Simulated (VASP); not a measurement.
# Ti$_{3}$Sn: 7 runs along one coordinate

System: Ti$_{3}$Sn (Fm-3m, 4 atoms in the cell).
Method: Kohn-Sham DFT of a periodic cell, PBEsol, VASP PAW PBE potentials, recommended, no spin polarisation (VASP 6.6.1).

The 7 runs differ only in the geometry, by an even scaling of the cell at fixed fractional positions. The structure derives from a Materials Project entry.

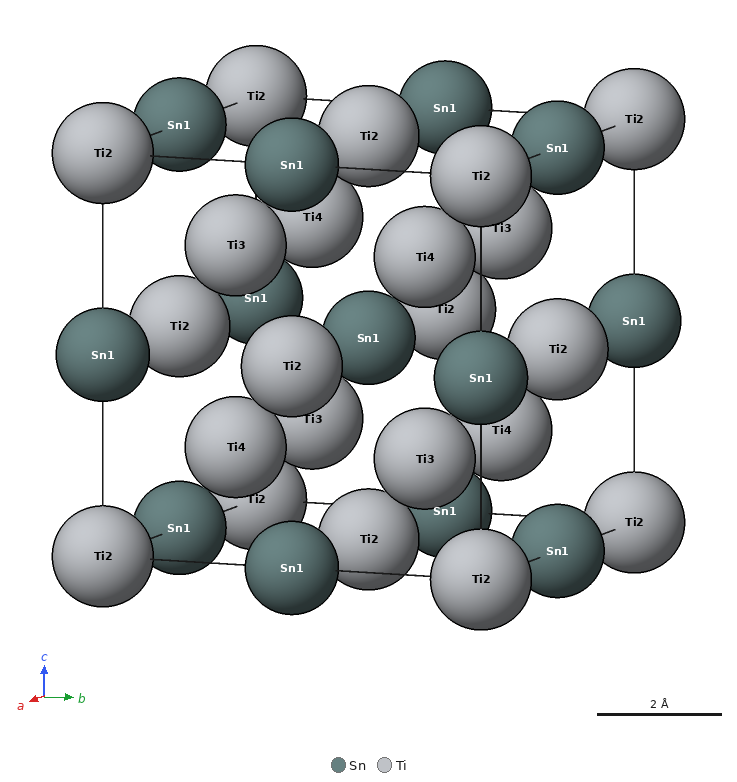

Figure 1. The structure of run 4 (spheres-only view of the cell 4 times as large as that of the calculation, set on its symmetry axes, seen slightly off an axis; atoms are numbered from 1 in the order of the input).

**INCAR of run 4**
```
SYSTEM = Ti3Sn
PREC = Accurate
ENCUT = 520
EDIFF = 1E-7
ISMEAR = -1
SIGMA = 0.05
LREAL = .FALSE.
LASPH = .TRUE.
NELM = 60
ALGO = Normal
ISIF = 2
LWAVE = .FALSE.
LCHARG = .FALSE.
GGA = PS
NBANDS = 33
```

**KPOINTS of run 4**
```
regular mesh
0
G
  7 7 7
  0 0 0
```

**POSCAR of run 4**
```
Ti3Sn
1.0
    0.0000000000      3.3052000000      3.3052000000
    3.3052000000      0.0000000000      3.3052000000
    3.3052000000      3.3052000000      0.0000000000
Sn Ti
1 3
Direct
    0.5000000000      0.5000000000      0.5000000000
    0.0000000000      0.0000000000      0.0000000000
    0.2500000000      0.2500000000      0.2500000000
    0.7500000000      0.7500000000      0.7500000000
```

Command:
```bash
cat potpaw_PBE.64/Sn_d/POTCAR potpaw_PBE.64/Ti_sv/POTCAR > POTCAR
mpirun -np 1 vasp_std > vasp.out
```

Run 6 differs from it as follows:
```diff
-    0.0000000000      3.3052000000      3.3052000000
-    3.3052000000      0.0000000000      3.3052000000
-    3.3052000000      3.3052000000      0.0000000000
+    0.0000000000      3.3486944615      3.3486944615
+    3.3486944615      0.0000000000      3.3486944615
+    3.3486944615      3.3486944615      0.0000000000
```

**Results, with one run withheld**

```tsv
run	volume per atom (Å³)	free energy per atom, from the lowest run given (meV)	pressure (GPa)
1	16.970	1.61	2.00
2	17.331	0.00	−0.68
3	17.693	4.13	−3.10
4	18.054	13.42	−5.27
5	18.415	27.34	−7.22
6	18.776	?	?
7	19.137	67.30	−10.54
```

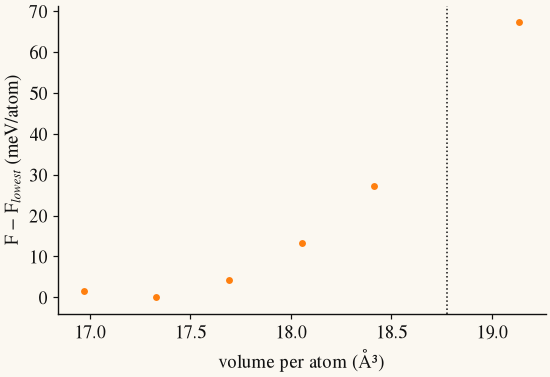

Figure 2. Free energy per atom of the runs given; the dotted line marks run 6.

Estimate the energy of run 6 from the others.

A cubic polynomial in V^(−2/3) (the Birch–Murnaghan form), fitted to the 6 runs given, misses them by under 0.01 meV per atom. With x = V^(−2/3) − 0.14608 Å⁻², it reads F = 9.1509 − 4996.3 x + 6.6978e+05 x² + 1.2357e+05 x³ (meV per atom). At run 6 it gives 45.44 meV per atom, and the run itself gives 45.45. The slope of the fit gives a pressure −dF/dV of −8.90 GPa there, and the run prints −8.97 GPa. The two needn't agree exactly: the fit is approximate, and the printed stress carries an error of its own. The fit has its minimum at 17.247 Å³ per atom, where V d²F/dV² gives 124 GPa: the bulk modulus at this level, since symmetry fixes the shape and the positions.

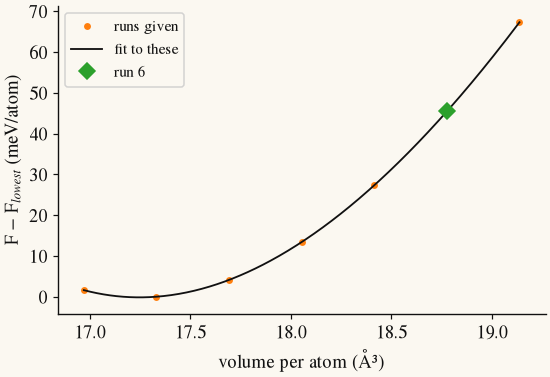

Figure 3. The fit and the withheld run.

**OSZICAR and lines of OUTCAR (run 6)**
```
N       E                     dE             d eps       ncg     rms          rms(c)
DAV:   1     0.588610239503E+03    0.58861E+03   -0.25165E+04  1320   0.211E+03
DAV:   2     0.410459719518E+02   -0.54756E+03   -0.53644E+03  1320   0.566E+02
DAV:   3    -0.251990689054E+02   -0.66245E+02   -0.64526E+02  1747   0.183E+02
DAV:   4    -0.334654564643E+02   -0.82664E+01   -0.81012E+01  2013   0.518E+01
DAV:   5    -0.338207382105E+02   -0.35528E+00   -0.35481E+00  1926   0.102E+01    0.149E+01
DAV:   6    -0.299964214025E+02    0.38243E+01   -0.19794E+01  1687   0.319E+01    0.305E+00
DAV:   7    -0.300823662821E+02   -0.85945E-01   -0.16875E+00  1909   0.104E+01    0.347E+00
DAV:   8    -0.300136173974E+02    0.68749E-01   -0.42358E-01  1847   0.661E+00    0.218E+00
DAV:   9    -0.300096716424E+02    0.39458E-02   -0.20885E-01  1797   0.418E+00    0.452E-01
DAV:  10    -0.300058619805E+02    0.38097E-02   -0.48009E-02  1762   0.198E+00    0.245E-01
DAV:  11    -0.300064255430E+02   -0.56356E-03   -0.55930E-03  1852   0.597E-01    0.614E-02
DAV:  12    -0.300065217933E+02   -0.96250E-04   -0.30145E-04  2071   0.140E-01    0.244E-02
DAV:  13    -0.300065162932E+02    0.55001E-05   -0.43301E-05  1966   0.520E-02    0.794E-03
DAV:  14    -0.300065171537E+02   -0.86059E-06   -0.40161E-06  2118   0.113E-02    0.263E-03
DAV:  15    -0.300065174340E+02   -0.28025E-06   -0.36084E-07  1707   0.481E-03    0.542E-04
DAV:  16    -0.300065174791E+02   -0.45130E-07   -0.57667E-08  1161   0.172E-03
   1 F= -.30006517E+02 E0= -.29967407E+02  d E =-.782205E-01
[... from OUTCAR:]
  free energy    TOTEN  =       -30.00651748 eV
  energy without entropy =      -29.92829703  energy(sigma->0) =      -29.96740725
 E-fermi :   8.6895     XC(G=0): -11.5377     alpha+bet :-16.0335
  free  energy   TOTEN  =       -30.0065174791 eV
  energy  without entropy=      -29.9282970262  energy(sigma->0) =      -29.96740725
```

Wall-clock times with 4 atoms in the input: PBEsol equation of state (6 runs), 34 to 41 s each; PBEsol single point, 42 s. They ran on one MPI rank of Intel Xeon Platinum 8488C (Sapphire Rapids). The times give a sense of scale, and aren't a controlled comparison. The hosts were shared with other jobs, which can slow a run.
